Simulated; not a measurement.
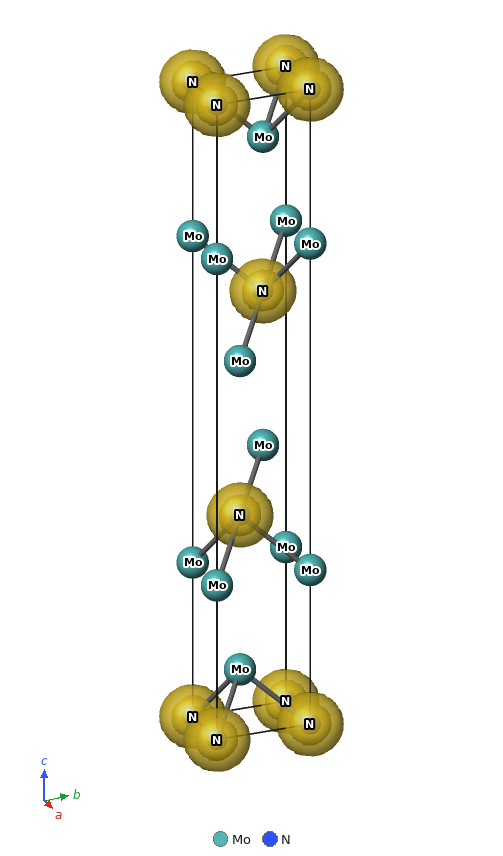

*Mo2N. Isosurface of the electron localisation function at 0.75 (yellow), seen slightly off an axis. Only the valence region is drawn (cores and ρ < 0.01 e/Å³ removed). Sticks mark near contacts.*

Space group R-3m; a structure from a database of computed crystals, not necessarily the ambient phase; computed pressure about −18 GPa in this cell.

Computed with Kohn-Sham DFT of a periodic cell, r2SCAN, built-in PAW.

The calculation's input:

```
crystal:
  lattice:
    - [1.4690389683, 0.8481500438, 5.1002012951]
    - [-1.4690389683, 0.8481500438, 5.1002012951]
    - [0.0, -1.6963000876, 5.1002012951]
  atoms:
    - { symbol: Mo, position: [0.75710852, 0.75710852, 0.75710852] }
    - { symbol: Mo, position: [0.24289148, 0.24289148, 0.24289148] }
    - { symbol: "N", position: [0.0, 0.0, 0.0] }
hamiltonian:
  xc: r2scan
  pseudopotentials: { kind: paw }
kpoints:
  mp_grid: { grid: [11, 11, 11] }
scf:
  occupations: { method: fermi_dirac, width: 0.05 }
output:
  forces: true
  stress: true
  eigenvalues: true
  write_density: true
  write_potential: true
  elf: true
  volumetric_format: npy
```

Launched as:

```sh
dft run input.yaml --threads 2 --pin off --max-ram 5632MiB --backend cpu --events-out ev --progress --plain --runs-dir out
```

Below, planes, directions and counts refer to the conventional cell (a = 2.94 Å, b = 2.94 Å, c = 15.30 Å, α = 90.00°, β = 90.00°, γ = 120.00°).

Q: What do the ELF domains correspond to?

A: The surface consists of three regions wrapped around N (the valence shell of each), counted in one cell of 9 atoms. Any copies at cell faces, edges or corners count once. Profiles from the grid: Mo–N (2.19 Å): the ELF peaks at about 0.80 in the valence shell of N, 0.7 Å from its nucleus, and is about 0.20 at the midpoint.

Timing: the r2SCAN single point behind this (3 atoms in its input) took 15 s of wall time on 2 threads of Intel Xeon at 2.5 GHz (Skylake/Cascade Lake), with a peak memory of 0.54 GiB. The host was shared, so the time is rough. The program was a development build.
